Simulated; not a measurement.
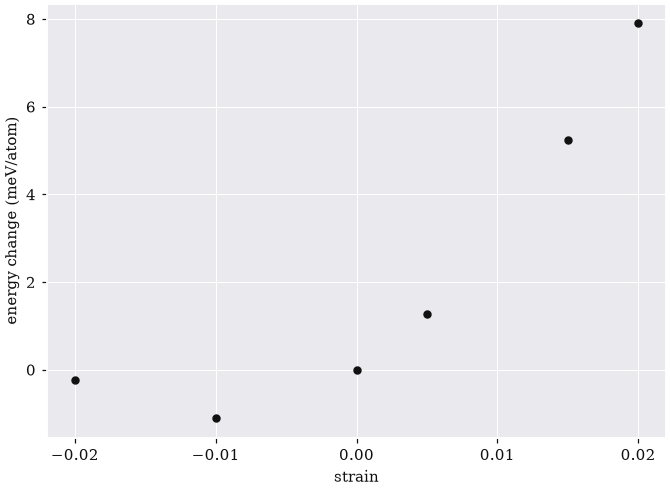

The picture above shows the energy change against strain.

Calculation: homogeneous strain of a crystal along one Voigt pattern with engineering shear, fractional coordinates fixed, by plane-wave density functional theory with PAW datasets, free energies less that of the undisturbed cell, pressure positive in compression; scalar-relativistic. Level: PBEsol, no spin polarisation.

Question: For which of these solids was it computed?
A. Zr, Fm-3m (No. 225), 22.9 Å³/atom, strain pattern [0, 0, 0, 0, 0, 1]
B. Hf, Fm-3m (No. 225), 21.9 Å³/atom, strain pattern [1, 0, 0, 0, 0, 0]
C. MgCl₂, R-3m (No. 166), 21.9 Å³/atom, strain pattern [0, 0, 1, 0, 0, 0]

Answer: B, Hf: energy change from −1.10 meV/atom to 7.90 meV/atom. The others give: MgCl₂, energy change from −8.86 meV/atom to 25.03 meV/atom; Zr, energy change from 0.00 meV/atom to 31.83 meV/atom.

For Hf, limits of the calculation: reference crystal is not relaxed.

For MgCl₂, limits of the calculation: odd k mesh can miss points on the zone edge; reference crystal is not relaxed.

For Zr, limits of the calculation: reference crystal is not relaxed.

Timing: 25 of the runs behind this (PBEsol single point) took 1.8 to 8.6 s of wall time each (median 5.8 s), on one thread of Arm Neoverse V2 (where recorded). Launch command of the longest: `dft run input.yaml --threads 1 --pin off --max-ram 1228MiB --backend cpu --events-out ev --progress --plain --runs-dir out`. Some hosts were shared with other jobs. The program was a development build.
